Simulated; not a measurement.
System: substitution (removed N, added B) in BN.

Structure:
```xyz
2
Lattice="1.2531 0.7235 3.2949 -1.2531 0.7235 3.2949 0.0000 -1.4469 3.2949" Properties=species:S:1:pos:R:3 pbc="T T T"
B     0.0000    0.0001    9.8817
N     0.0000    0.0000    3.2886
```

Method: charge states of a point defect in a periodic supercell, each relaxed, energies over the elements' standard states with the Fermi level at the host's valence band top, point-charge and potential alignment terms added, no band filling term, levels over that top; plane waves with PAW datasets; energies extrapolated to zero smearing. Level: PBE with D3(BJ), allowed.

```json
{"setting": "host atoms in supercell", "value": "48"}
{"setting": "wave cutoff", "value": "420 eV"}
{"setting": "k mesh", "value": "2×2×2"}
{"setting": "occupations", "value": "Gaussian"}
{"setting": "smearing width", "value": "0.01 eV"}
{"setting": "k shift", "value": "(0.5, 0.5, 0.5) (mesh steps)"}
{"setting": "start displacement", "value": "0 Å"}
{"setting": "defect kind", "value": "substitution"}
{"setting": "removed element", "value": "N"}
{"setting": "added element", "value": "B"}
{"setting": "defect place", "value": "(0.3327, 0.3327, 0.3327) (fraction of the host cell vector)"}
{"setting": "host gap", "value": "4.161 eV"}
{"setting": "static dielectric xx yy zz", "value": "(6.6, 6.6, 3.09)"}
```

Predict the formation energy of each charge state against the Fermi level.

The stable charge changes at 2.49 eV (0/−1) and 4.08 eV (−1/−2) above the valence band top. Of the charges run, the lowest is 0 at the valence band top, 0 at mid-gap and −2 at the conduction band bottom, 4.16 eV higher. With the Fermi level at mid-gap the formation energy is 7.2 eV against the elements' standard states.

| charge | formation energy with the Fermi level at the valence band top (eV) |
| --- | --- |
| 0 | 7.15 |
| −1 | 9.64 |
| −2 | 13.72 |

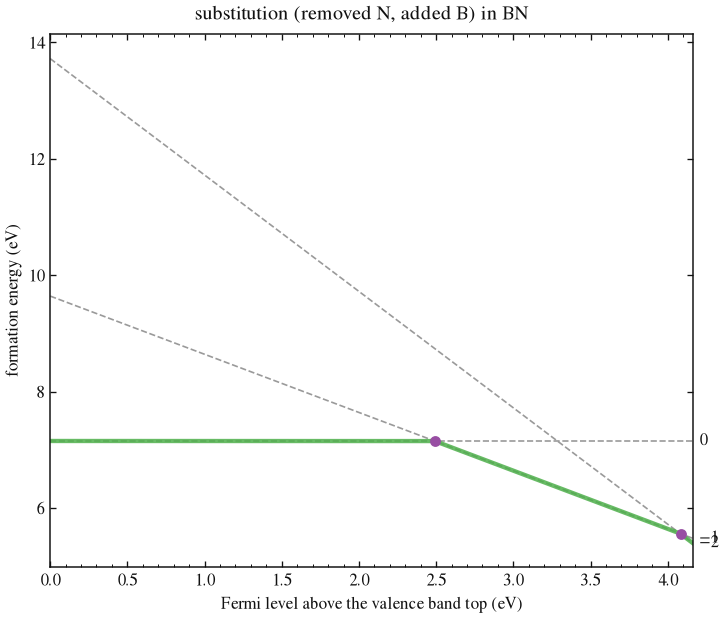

The thick line follows the lowest charge state; the axis spans the host's computed gap.

Limits of the calculation: a crossing between the sampled k points may be missed; charged cell in a neutralising background; coarse k mesh; potential alignment in doubt; small supercell; symmetry that the supercell leaves at the site kept.

Wall time of the runs with 48 atoms in the input: PBE+D3(BJ) single point, 15 s; PBE+D3(BJ) relaxation (3 runs), 57 s to 2.3 min each. They ran on 4 threads of Arm Neoverse V1. Launch command: `dft run input.yaml --threads 4 --pin off --max-ram 6144MiB --backend cpu --events-out ev --progress --plain --runs-dir out`. The times give a sense of scale, and aren't a controlled comparison. The machines were shared, so the times are rough. The program was a development build.
